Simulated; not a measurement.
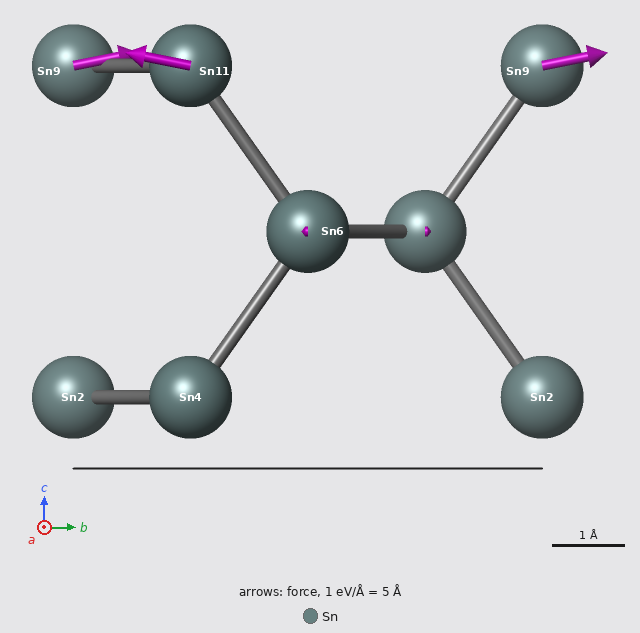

Starting geometry of a slab of composition Sn (cut from the Fd-3m phase) with the computed forces as purple arrows. A ball-and-stick model of the cell of the calculation, outlined in the plane, without the vacuum, seen along the a axis.

Case: clean slab, lower planes held. The slab is the (1 1 0) face of Sn. 4 atoms are held fixed.

Method: DFT PBE+D3(BJ), scalar-relativistic, plane waves, PAW. Settings: plane-wave cutoff 420 eV; k-point mesh 2 × 3 × 1; occupations gaussian; smearing width 0.1 eV; no spin polarisation; dipole correction; atoms relaxed in a fixed cell; force threshold 0.03 eV/Å; at most 70 steps.

Question: What follows when this structure is relaxed?

Answer: It isn't relaxed: the largest force vector, on Sn atoms, is 0.19 eV/Å. The final displacements follow the starting forces only in part (cosine between the two patterns 0.71). The energy falls by 10.0 meV per cell of the calculation in 2 accepted moves (3 points after the start). The largest force component left free by the constraints goes from 0.18 to 0.0057 eV/Å. 1 step only repeated the SCF at the same geometry. The largest moves, 0.030 Å, are those of Sn atoms. The cell stays as it was. Among the contacts that change: Sn–Sn 2.846 → 2.822 Å, Sn–Sn 2.846 → 2.856 Å.

Cost: a run of the PBE+D3(BJ) relaxation behind this (12 atoms in its input) needed 53 s on 4 threads of Intel Xeon Platinum 8259CL (Skylake/Cascade Lake), with a peak memory of 2.2 GiB. Command: `dft run input.yaml --threads 4 --pin off --max-ram 10240MiB --backend cpu --events-out ev --progress --plain --runs-dir out`. The host was shared with other jobs. The program was a development build.
